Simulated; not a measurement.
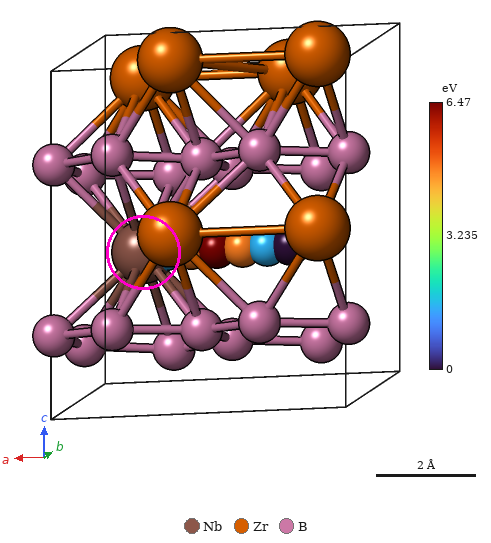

A nudged-elastic-band calculation for a defect cell of composition Zr6NbB16 (23 atoms in the cell). Images are numbered from 0 (start) to 6 (end). The start is drawn whole; smaller spheres mark the moving atoms (Nb) in the later images, joined by lines and coloured by the energy of the image relative to the start. The picture is a ball-and-stick view of the simulation cell (origin moved), seen from a free direction. The moving atom is ringed, with any periodic copies. Bonds to atoms that aren't drawn are left out.

Method: DFT PBE, scalar-relativistic, plane waves, PAW.

Input
```yaml
crystal:
  lattice:
    - [3.1709793521, -5.4922973476, 0.0]
    - [3.1709793521, 5.4922973476, 0.0]
    - [0.0, 0.0, 7.0844529945]
  atoms:
    - { symbol: Nb, position: [0.5, 0.0, 0.0] }
    - { symbol: Zr, position: [0.5, 0.0, 0.5] }
    - { symbol: Zr, position: [1.0, 0.0, 0.5] }
    - { symbol: Zr, position: [0.5, 0.5, 0.0] }
    - { symbol: Zr, position: [0.5, 0.5, 0.5] }
    - { symbol: Zr, position: [0.0, 0.5, 0.0] }
    - { symbol: Zr, position: [0.0, 0.5, 0.5] }
    - { symbol: B, position: [0.3315490187, 0.1643895351, 0.2453360097] }
    - { symbol: B, position: [0.3315490187, 0.1643895351, 0.7546639903] }
    - { symbol: B, position: [0.8328405164, 0.1643895351, 0.2453360097] }
    - { symbol: B, position: [0.8328405164, 0.1643895351, 0.7546639903] }
    - { symbol: B, position: [0.3345304789, 0.6690609577, 0.2503149389] }
    - { symbol: B, position: [0.3345304789, 0.6690609577, 0.7496850611] }
    - { symbol: B, position: [0.8342679599, 0.6685359198, 0.2471374541] }
    - { symbol: B, position: [0.8342679599, 0.6685359198, 0.7528625459] }
    - { symbol: B, position: [0.6654695211, 0.3309390423, 0.2503149389] }
    - { symbol: B, position: [0.6654695211, 0.3309390423, 0.7496850611] }
    - { symbol: B, position: [0.1657320401, 0.3314640802, 0.2471374541] }
    - { symbol: B, position: [0.1657320401, 0.3314640802, 0.7528625459] }
    - { symbol: B, position: [0.6684509813, 0.8356104649, 0.2453360097] }
    - { symbol: B, position: [0.6684509813, 0.8356104649, 0.7546639903] }
    - { symbol: B, position: [0.1671594836, 0.8356104649, 0.2453360097] }
    - { symbol: B, position: [0.1671594836, 0.8356104649, 0.7546639903] }
basis:
  ecutwfc: 420
  xc_grid: 2
kpoints:
  mp_grid: { grid: [4, 4, 3], shift: [0.0, 0.0, 0.0] }
hamiltonian:
  xc: pbe
scf:
  occupations: { method: gaussian, width: 0.1 }
output:
  forces: true
neb:
  images: 5
  f_tol: 0.05
  max_iterations: 70
  order_check: false
  final_atoms:
    - { symbol: Nb, position: [0.0, 0.0, 0.0] }
    - { symbol: Zr, position: [0.5, 0.0, 0.5] }
    - { symbol: Zr, position: [1.0, 0.0, 0.5] }
    - { symbol: Zr, position: [0.5, 0.5, 0.0] }
    - { symbol: Zr, position: [0.5, 0.5, 0.5] }
    - { symbol: Zr, position: [0.0, 0.5, 0.0] }
    - { symbol: Zr, position: [0.0, 0.5, 0.5] }
    - { symbol: B, position: [0.332840515, 0.1643895359, 0.245336015] }
    - { symbol: B, position: [0.332840515, 0.1643895359, 0.754663985] }
    - { symbol: B, position: [0.8315490209, 0.1643895359, 0.245336015] }
    - { symbol: B, position: [0.8315490209, 0.1643895359, 0.754663985] }
    - { symbol: B, position: [0.3342679575, 0.668535915, 0.2471374543] }
    - { symbol: B, position: [0.3342679575, 0.668535915, 0.7528625457] }
    - { symbol: B, position: [0.8345304826, 0.6690609652, 0.2503149386] }
    - { symbol: B, position: [0.8345304826, 0.6690609652, 0.7496850614] }
    - { symbol: B, position: [0.6657320425, 0.331464085, 0.2471374543] }
    - { symbol: B, position: [0.6657320425, 0.331464085, 0.7528625457] }
    - { symbol: B, position: [0.1654695174, 0.3309390348, 0.2503149386] }
    - { symbol: B, position: [0.1654695174, 0.3309390348, 0.7496850614] }
    - { symbol: B, position: [0.667159485, 0.8356104641, 0.245336015] }
    - { symbol: B, position: [0.667159485, 0.8356104641, 0.754663985] }
    - { symbol: B, position: [0.1684509791, 0.8356104641, 0.245336015] }
    - { symbol: B, position: [0.1684509791, 0.8356104641, 0.754663985] }
```

Command:
```bash
dft run input.yaml --threads 4 --pin off --max-ram 8192MiB --backend cpu --events-out ev --progress --plain --runs-dir out
```

Q: What moves, how far, and at what cost in energy?

A: The Nb atom travels furthest, 3.17 Å from end to end, along −a, on a straight line. At the highest image its nearest neighbour (B) is 2.20 Å away, against 2.52 Å at the start, and the surrounding atoms stand up to 0.24 Å off the mean of their end positions. The barrier is about 6.47 eV in both directions, with image 3 at the top; the ends have the same energy. The band converged in 6 iterations. The largest component of the band force went from 5 to 0.03 eV/Å. The climbing image converged on the top of the path. Its curvatures weren't checked.

Limits of the set-up: the periodic images lie only 6.3 Å apart, so the values are limited by the cell's size.

Cost: 6 min on 4 threads of Intel(R) Xeon(R) Platinum 8488C (Sapphire Rapids), with other jobs on the host, peak memory 2.4 GiB.
